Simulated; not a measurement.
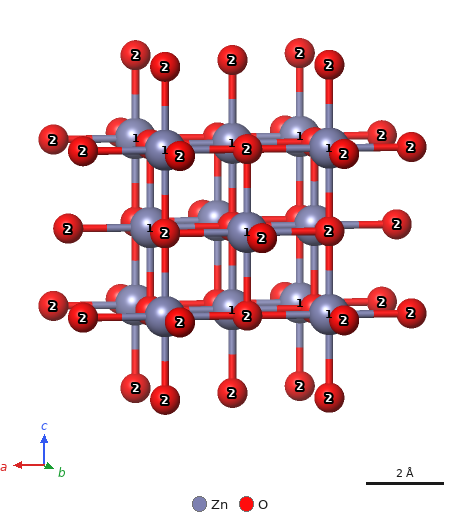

Reference structure: a symmetric starting cell of ZnO. Style: ball-and-stick. Shown: the conventional cell (4 times the calculation's cell), from a free direction. Lengths and directions refer to the drawn axes.

Computed with an electronic-structure code, DFT PBE, scalar-relativistic, plane waves, PAW. Settings: plane-wave cutoff 420 eV; k-point mesh 14 × 14 × 14; occupations gaussian; smearing width 0.05 eV; no spin polarisation.

Change: All lengths are scaled by +4.4 % (volume +13.8 %), the atoms keeping their fractional coordinates. No relaxation follows. The starting cell wasn't computed here and needn't be at equilibrium, so the pressure needn't be due to the change alone.

**Predict the response.**

The pressure is −16.5 GPa (not all of it need come from the change, since the unchanged cell can be under pressure at this level too). All forces vanish by symmetry. Among the bonded contacts that change: O–Zn 2.169 → 2.265 Å. The space group stays Fm-3m (No. 225).

The changed structure in the same view:

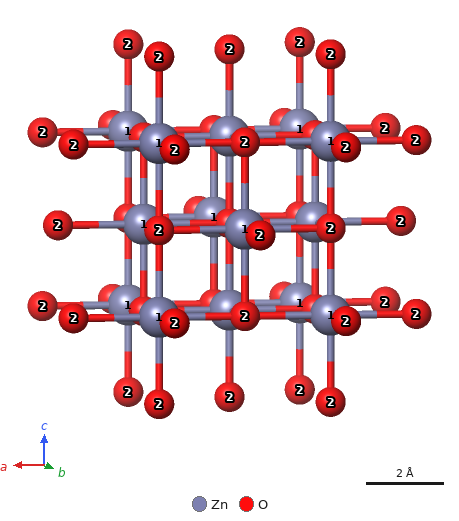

Run time: the PBE single point behind this (2 atoms in its input) needed 3.4 s of wall time on one thread (processor not recorded). Launch command: `dft run input.yaml --threads 1 --pin off --max-ram 1331MiB --backend cpu --events-out ev --progress --plain --runs-dir out`. The program was a development build.
